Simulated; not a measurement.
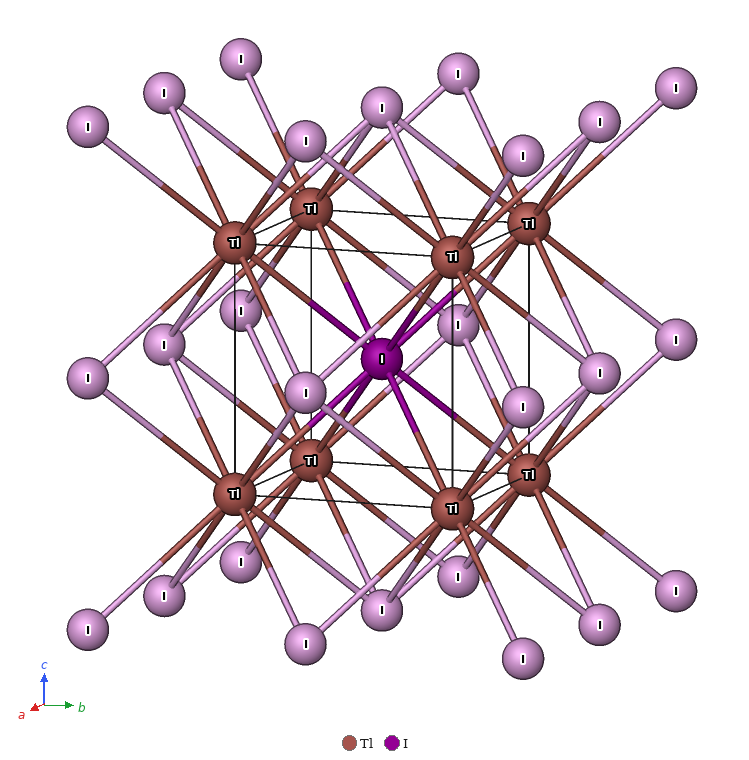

This ball-and-stick model is shown slightly off an axis. The conventional unit cell is drawn as a box. The first bonded neighbours in the surrounding cells are also shown, in fainter colours.

Describe this structure.

The solid is TlI. Its lattice is primitive orthorhombic, its space group Pmmm (No. 47). The cell has 2 atoms, namely 1 Tl, 1 I. The bond counts per atom are Tl 8 and I 8.

It derives from a structure as deposited in the Crystallography Open Database. The cell was then strained or its atoms displaced on purpose. A calculation with the program used it as input.

The r2SCAN single point behind this (2 atoms in its input) took 16 s on one thread of Arm Neoverse V1, with a peak memory of 0.53 GiB. The host was shared, so the time is rough. The program was a development build.
